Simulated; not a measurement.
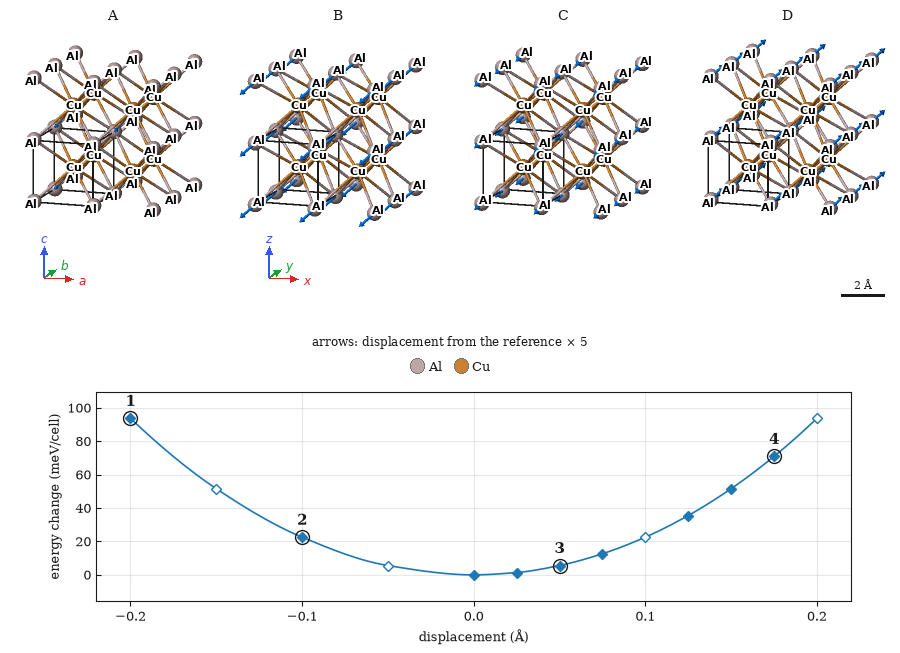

Crystalline AlCu (Pm-3m): the whole Al sublattice is shifted rigidly, along Cartesian [1 1 1], all else fixed. The frames are shuffled; the numbered points of the plot belong to them. Hollow markers are points alike by symmetry, not computed again. The picture is a ball-and-stick view of the cell of the calculation, repeated 2 × 2 × 2 with one cell outlined, seen slightly off an axis. Blue arrows: displacements from the reference.

Computed with DFT PBEsol, scalar-relativistic, plane waves, PAW. (plane-wave cutoff 420 eV; k-point mesh 20 × 20 × 20; occupations gaussian; smearing width 0.15 eV; no spin polarisation). Energies (free energies at the smearing named) are counted from the relaxed crystal.

Q: Which frame belongs to which numbered point?

A: Point 1 is frame B (the displacement −0.20 Å, 93.7 meV/cell); 2 is frame C (the displacement −0.10 Å, 22.6 meV/cell); 3 is frame A (the displacement 0.05 Å, 5.6 meV/cell); 4 is frame D (the displacement 0.175 Å, 70.9 meV/cell). Of the computed points the lowest is at the displacement 0.00 Å, 0.0 meV/cell. A fit over the points gives a curvature at zero of about 4.5 eV/Å² per cell. The well is symmetric. At the highest point the shortest interatomic distance is 2.36 Å, against 2.56 Å in the reference. The distortion takes the space group from Pm-3m to R3m.

Cost: 8 of the runs behind this (PBEsol single point; inputs of 2 atoms) took 6.1 to 9.8 s of wall time each (median 7.2 s), on 1 to 2 threads of AMD EPYC (Zen 3) or AMD EPYC 9R45 (Zen 5). Launch command of the longest: `dft run input.yaml --threads 1 --pin off --max-ram 2560MiB --backend cpu --events-out ev --progress --plain --runs-dir out`. The hosts were shared, and the program was a development build.
